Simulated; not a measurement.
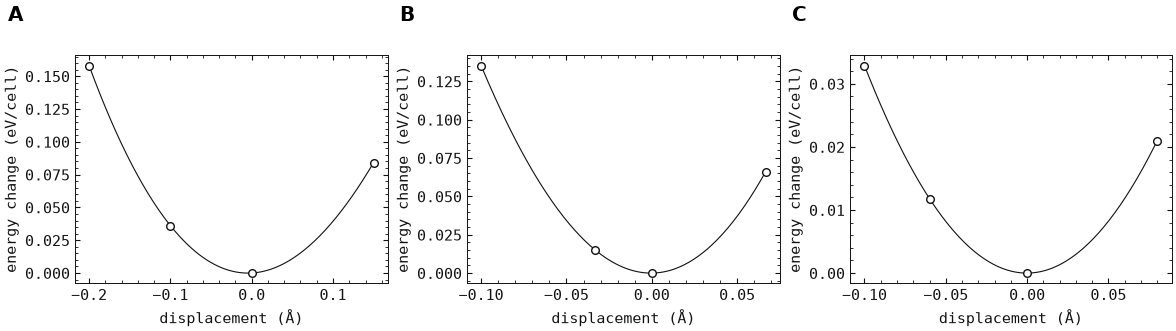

Each panel shows the energy change against displacement for one of these solids: AlNi₂, P-3m1 (No. 164), 11.2 Å³/atom, direction [1.0, 0.0, 0.0], moved atom 6; MoN₂, P4/mbm (No. 127), 8.4 Å³/atom, direction [0.0, 1.0, 0.0], moved atom 3; WC, Fm-3m (No. 225), 10.3 Å³/atom, direction [0.70711, 0.70711, 0.0], moved atom 1.

Computed with an electronic-structure code: one atom of a crystal moved along a line, all else fixed, by plane-wave density functional theory with PAW datasets, free energies less that of the undisturbed cell; scalar-relativistic. Level: PBEsol, no spin polarisation.

**Match the panels to the solids.**

A is WC (energy change from 0.0000 eV/cell to 0.1581 eV/cell); B is MoN₂ (energy change from 0.0000 eV/cell to 0.1353 eV/cell); C is AlNi₂ (energy change from 0.0000 eV/cell to 0.0329 eV/cell).

For AlNi₂, limits of the calculation: no spin polarisation, a magnetic state may lie lower.

Run times: 12 of the runs behind this (PBEsol single point; inputs of 6 to 8 atoms) needed 23 s to 3.3 min of wall time each (median 99 s), on one thread of Arm Neoverse V1 or Arm Neoverse V2. The hosts were shared, and the program was a development build.
